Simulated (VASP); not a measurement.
**A series of single points on TaNi3**

System: TaNi3 (4 atoms in the cell).
Method: Kohn-Sham DFT of a periodic cell, PBE, VASP PAW PBE potentials, recommended, spin-polarised (VASP 6.6.1).

The 5 runs differ only in the geometry, by an even scaling of the cell at fixed fractional positions. The structure derives from an entry of the Crystallography Open Database.

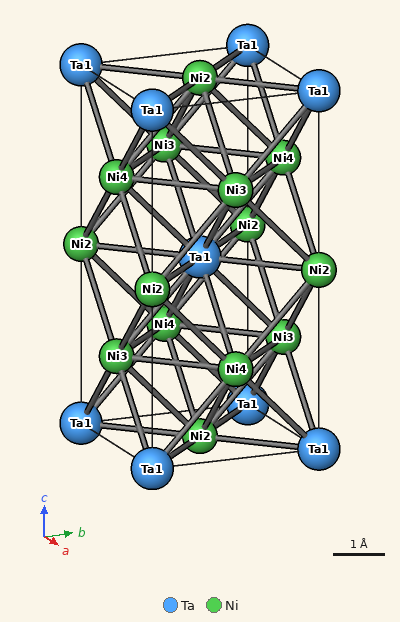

Figure 1. The structure of run 3 (ball-and-stick view of the cell 2 times as large as that of the calculation, set on its symmetry axes, seen slightly off an axis; atoms are numbered from 1 in the order of the input).

**INCAR of run 3**
```
PREC = Accurate
ENCUT = 520
EDIFF = 1E-7
ISMEAR = -1
SIGMA = 0.05
LREAL = F
LASPH = T
NELM = 100
ALGO = Normal
ISIF = 2
LWAVE = F
LCHARG = F
ISPIN = 2
MAGMOM = 0 1 1 1
LORBIT = 11
LMAXMIX = 4
GGA = PE
NBANDS = 32
```

**KPOINTS of run 3**
```
Automatic mesh
0
Gamma
  10 10 10
```

**POSCAR of run 3**
```
TaNi3
1.0
   -1.8013284923      1.8013284923      3.7024824677
    1.8013284923     -1.8013284923      3.7024824677
    1.8013284923      1.8013284923     -3.7024824677
Ta Ni
1 3
Direct
    0.0000000000      0.0000000000      0.0000000000
    0.5000000000      0.5000000000      0.0000000000
    0.2500000000      0.7500000000      0.5000000000
    0.7500000000      0.2500000000      0.5000000000
```

Command:
```bash
cat potpaw_PBE.64/Ta_pv/POTCAR potpaw_PBE.64/Ni/POTCAR > POTCAR
mpirun -np 1 vasp_std > vasp.out
```

Run 2 has the same physical settings and fractional positions; its lattice vectors (Å) are:
```
  -1.788990    1.788990    3.677122
   1.788990   -1.788990    3.677122
   1.788990    1.788990   -3.677122
```

**Results, with one run withheld**

| run | volume per atom (Å³) | free energy per atom, from the lowest run given (meV) | pressure (GPa) |
| --- | --- | --- | --- |
| 1 | 11.523 | 46.83 | 18.73 |
| 2 | 11.769 | ? | ? |
| 3 | 12.014 | 7.65 | 7.25 |
| 4 | 12.259 | 0.31 | 2.39 |
| 5 | 12.504 | 0.00 | −1.96 |

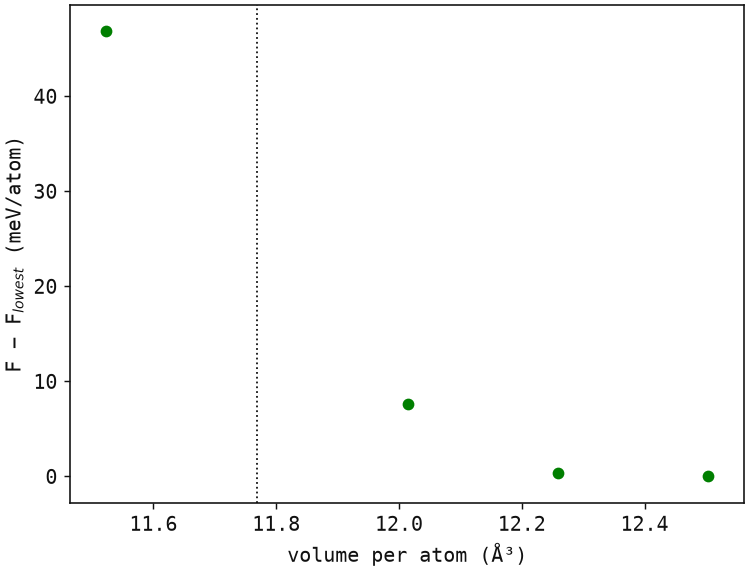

Figure 2. Free energy per atom of the runs given; the dotted line marks run 2.

Estimate the energy of run 2 from the others.

A quadratic polynomial in V^(−2/3) (the Birch–Murnaghan form), fitted to the 4 runs given, misses them by at most 0.02 meV per atom. With x = V^(−2/3) − 0.19009 Å⁻², it reads F = 5.4729 + 3697.6 x + 5.539e+05 x² (meV per atom). At run 2 it gives 22.86 meV per atom, and the run itself gives 22.85. The slope of the fit gives a pressure −dF/dV of 12.67 GPa there, and the run prints 12.67 GPa. The fit has its minimum at 12.391 Å³ per atom, where V d²F/dV² gives 222 GPa. Cell shape and fractional positions are held, so this is the stiffness under even scaling; the relaxed bulk modulus wasn't computed.

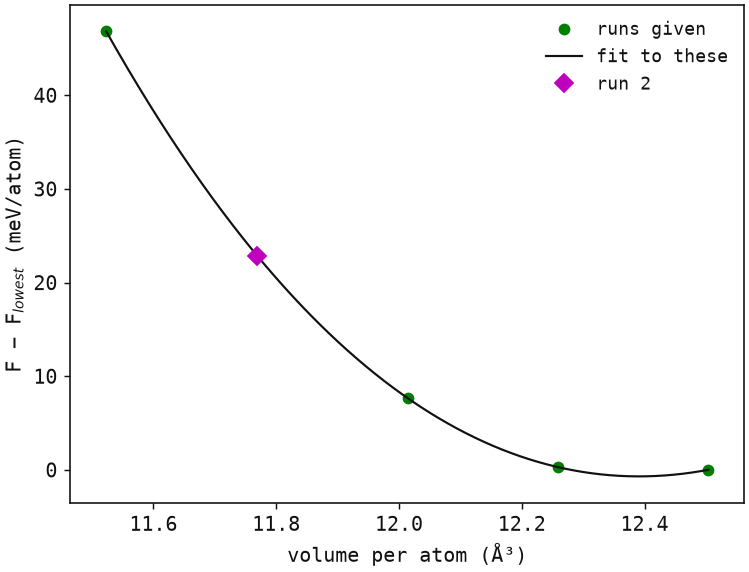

Figure 3. The fit and the withheld run.

**OSZICAR and lines of OUTCAR (run 2)**
```
N       E                     dE             d eps       ncg     rms          rms(c)
DAV:   1     0.299607164861E+03    0.29961E+03   -0.18850E+04 13176   0.172E+03
DAV:   2    -0.130991897657E+02   -0.31271E+03   -0.29662E+03 13144   0.368E+02
DAV:   3    -0.328400059086E+02   -0.19741E+02   -0.18931E+02 15384   0.108E+02
DAV:   4    -0.331965458664E+02   -0.35654E+00   -0.35567E+00 14568   0.146E+01
DAV:   5    -0.332072511715E+02   -0.10705E-01   -0.10704E-01 18688   0.215E+00    0.266E+01
DAV:   6    -0.367725746180E+02   -0.35653E+01   -0.39109E+01 14720   0.975E+01    0.232E+01
DAV:   7    -0.297441301142E+02    0.70284E+01   -0.16584E+01 16272   0.650E+01    0.753E+00
DAV:   8    -0.306295321172E+02   -0.88540E+00   -0.51745E+00 17976   0.468E+01    0.130E+01
DAV:   9    -0.296145902148E+02    0.10149E+01   -0.75806E+00 18008   0.317E+01    0.215E+00
DAV:  10    -0.295920121569E+02    0.22578E-01   -0.20740E-01 17552   0.514E+00    0.551E-01
DAV:  11    -0.295912848077E+02    0.72735E-03   -0.14685E-02 15576   0.116E+00    0.312E-01
DAV:  12    -0.295909021807E+02    0.38263E-03   -0.66575E-04 20992   0.357E-01    0.157E-01
DAV:  13    -0.295909129737E+02   -0.10793E-04   -0.24435E-04 19952   0.239E-01    0.668E-02
DAV:  14    -0.295908960795E+02    0.16894E-04   -0.47845E-05 18656   0.106E-01    0.272E-02
DAV:  15    -0.295908896028E+02    0.64767E-05   -0.13494E-05 21424   0.514E-02    0.683E-03
DAV:  16    -0.295908888820E+02    0.72072E-06   -0.22435E-06 15024   0.116E-02    0.318E-03
DAV:  17    -0.295908885384E+02    0.34364E-06   -0.53502E-08 10008   0.293E-03    0.157E-03
DAV:  18    -0.295908885009E+02    0.37508E-07   -0.33166E-08  8880   0.189E-03
   1 F= -.29590889E+02 E0= -.29585180E+02  d E =-.114172E-01  mag=    -0.0000
[... from OUTCAR:]
  free energy    TOTEN  =       -29.59088850 eV
  energy without entropy =      -29.57947135  energy(sigma->0) =      -29.58517992
 E-fermi :   9.2377     XC(G=0): -13.4460     alpha+bet :-16.5032
  free  energy   TOTEN  =       -29.5908885009 eV
  energy  without entropy=      -29.5794713454  energy(sigma->0) =      -29.58517992
```

Notes: Spin–orbit coupling is left out, which matters for Ta.

Wall time of the runs with 4 atoms in the input: PBE equation of state (4 runs), 7.6 to 9.5 min each; PBE single point, 11 min. They ran on one MPI rank of Intel Xeon Platinum 8375C (Ice Lake). The times give a sense of scale, and aren't a controlled comparison. The hosts were shared, so the times are rough.
